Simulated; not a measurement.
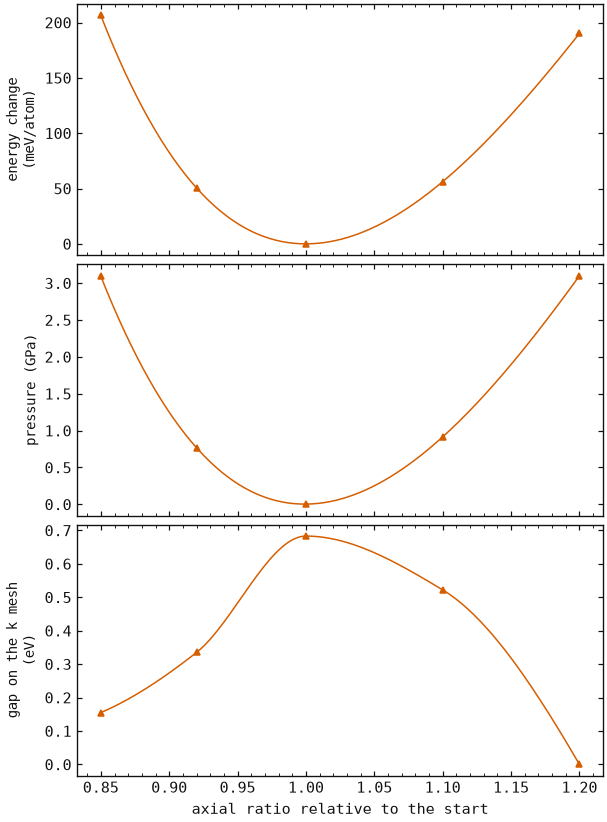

**Figure.** Energy change, pressure and gap on the k mesh against relative axial ratio for AlGaAs₂, space group R3m (No. 160).

The energy change is 206 meV/atom at relative axial ratio 0.85 and 190 meV/atom at 1.20; the lowest computed point is at relative axial ratio 1.00 (0 meV/atom), and no other minimum shows. The pressure goes from 3.093 GPa at relative axial ratio 0.85 to 3.100 GPa at 1.20, not monotonically, with a low of 0.003 GPa at 1.00. The gap on the k mesh is zero at relative axial ratio 1.20 and open elsewhere, at most 0.683 eV at 1.00.

Computed with an electronic-structure code: deformation of a crystal at fixed volume, lengths along the axis scaled against those across it, fractional coordinates fixed, by plane-wave density functional theory with PAW datasets, free energies less that of the undisturbed cell, pressure positive in compression; scalar-relativistic. Level: PBE, no spin polarisation.

```csv
setting,value
wave cutoff,420 eV
k mesh,12×12×12
occupations,Gaussian
smearing width,0.05 eV
k shift,"(0, 0, 0) (mesh steps)"
start,relaxed
path,axial
axis direction,"(0, 0, 1) (Cartesian unit vector)"
```

Structure:
```
CELL_PARAMETERS angstrom
2.02859 1.17121 6.62391
-2.02859 1.17121 6.62391
0.00000 -2.34241 6.62391
ATOMIC_POSITIONS crystal
Al 0.99973 0.99973 0.99973
Ga 0.50017 0.50017 0.50017
As 0.12464 0.12464 0.12464
As 0.62546 0.62546 0.62546
```

Keep in mind: gap closes along the scan on a mesh chosen for the insulator; the atomic fractions, and in a volume scan the shape, are frozen while scaling, which makes layered, chain and framework solids too stiff.

Time and hardware: 5 of the runs behind this (PBE single point; inputs of 4 atoms) needed 78 to 87 s of wall time each (median 80 s), on one thread of Arm Neoverse N1. Launch command: `dft run input.yaml --threads 1 --pin off --max-ram 2560MiB --backend cpu --events-out ev --progress --plain --runs-dir out`. The hosts were shared, so the times are rough. The program was a development build.
